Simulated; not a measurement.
Given this structure:

```yaml
crystal:
  lattice:
    - [4.32608, 0.00000, 0.00000]
    - [0.00000, 4.32608, 0.00000]
    - [0.00000, 0.00000, 6.11800]
  atoms:
    - { symbol: Ga, position: [0.00000, 0.00000, 0.00000] }
    - { symbol: Sb, position: [0.50000, 0.00000, 0.27452] }
    - { symbol: Ga, position: [0.50000, 0.50000, 0.50000] }
    - { symbol: Sb, position: [0.00000, 0.50000, 0.77452] }
```

### Describe what this structure looks like.

The structure is one of GaSb. The symmetry is that of Imm2 (No. 44), on a body-centred orthorhombic lattice. Cell content: 2 Ga, 2 Sb, that is 2 formula units. Ga bonds to four Sb in a distorted tetrahedral arrangement at 2.57 to 2.74 Å. Each Sb is bonded to four Ga in a distorted tetrahedral arrangement at 2.57 to 2.74 Å. The bonds build a three-dimensional framework.

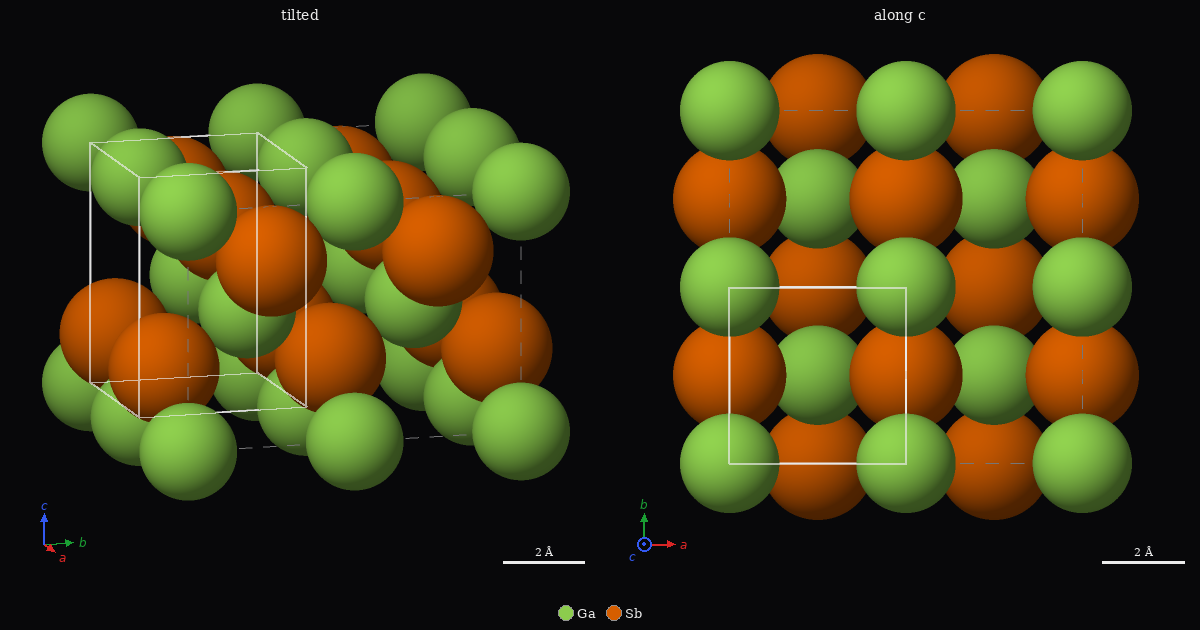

A space-filling rendering, viewed slightly off an axis and along the c axis. A 2×2×1 array of cells is drawn; the conventional unit cell has the solid edges.

Starting structure: a structure as deposited in the Crystallography Open Database. The cell was then strained or its atoms displaced on purpose. It was run through an electronic-structure code as a DFT input.

At this level of theory the cell isn't at rest (force components up to 1.1 eV/Å), so its distances can differ from those at equilibrium, the more so the softer the solid.

The PBEsol single point behind this (2 atoms in its input) took 27 s of wall time on one thread (processor not recorded). The program was a development build.
